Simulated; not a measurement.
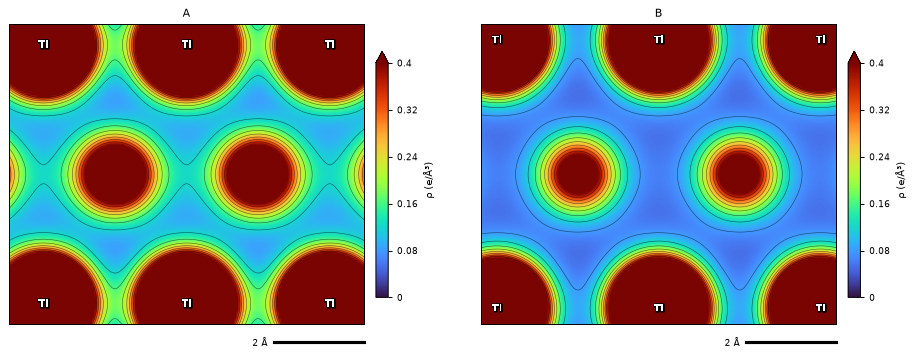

Tl. The valence electron density of two cells that differ in size and shape, on the (010) plane of each (indices in the axes of the calculation cell), at one length scale and on one colour scale: B has 33.4 Å³ an atom and A 25.2.

Space group P6₃/mmc.

Method: DFT PBE, scalar-relativistic, plane waves, PAW.

Core electrons are frozen (PAW), and the valence fields are smoothed inside the atomic spheres.

The larger cell:

```
Tl
1.0
     3.59424    0.00000    0.00000
    -1.79712    3.11270    0.00000
     0.00000    0.00000    5.96700
Tl
2
Direct
  0.33333 0.66667 0.25000
  0.66667 0.33333 0.75000
```

The smaller cell: a = 3.180 Å, b = 3.180 Å, c = 5.746 Å, α = 90.00°, β = 90.00°, γ = 120.00°.

### What does the compression do to the bonding and the properties?

From the larger cell to the smaller, the shortest Tl–Tl contact goes from 3.59 to 3.18 Å, and the density at its midpoint from 0.09 to 0.18 e/Å³; the pressure goes from −1.4 to 11 GPa.

Run times: of two timed runs behind this (PBE single point; inputs of 2 atoms), the shorter took 4.6 s of wall time and the longer 6 s, on one thread of Intel Xeon 6975P-C (Granite Rapids). The hosts were shared, and the program was a development build.
